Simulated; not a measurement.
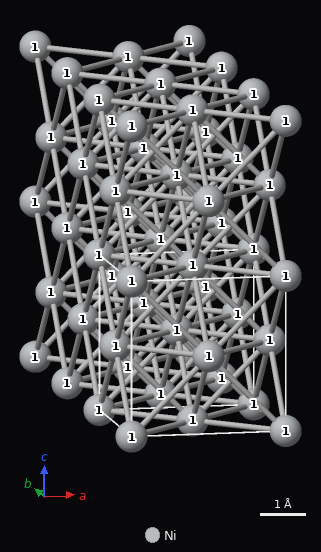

This is a symmetric starting cell of Ni (made from another compound by putting Ni in place of Ti). Style: ball-and-stick. Shown: the conventional cell (4 times the calculation's cell), repeated 1 × 3 × 2 with one cell outlined, slightly off an axis. Lengths and directions refer to the drawn axes.

All numbers below come from DFT PBE, scalar-relativistic, plane waves, PAW. (plane-wave cutoff 420 eV; k-point mesh 22 × 22 × 22; occupations gaussian; smearing width 0.1 eV; collinear spin)

Now this is done to it. All lengths are scaled by −3.8 % (volume −11.1 %), the atoms keeping their fractional coordinates. No relaxation follows. The starting cell wasn't computed here and needn't be at equilibrium, so the pressure needn't be due to the change alone.

Predict the response.

The pressure is 33.3 GPa (not all of it need come from the change, since the unchanged cell can be under pressure at this level too). All forces vanish by symmetry. Some distances before and after: Ni–Ni 2.483 → 2.388 Å. The space group stays Fm-3m (No. 225).

The changed structure in the same view:

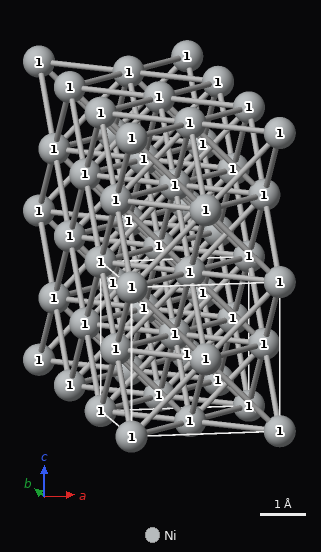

The PBE single point behind this needed 22 s of wall time on one thread (processor not recorded). Command: `dft run input.yaml --threads 1 --pin off --max-ram 1331MiB --backend cpu --events-out ev --progress --plain --runs-dir out`. The program was a development build.
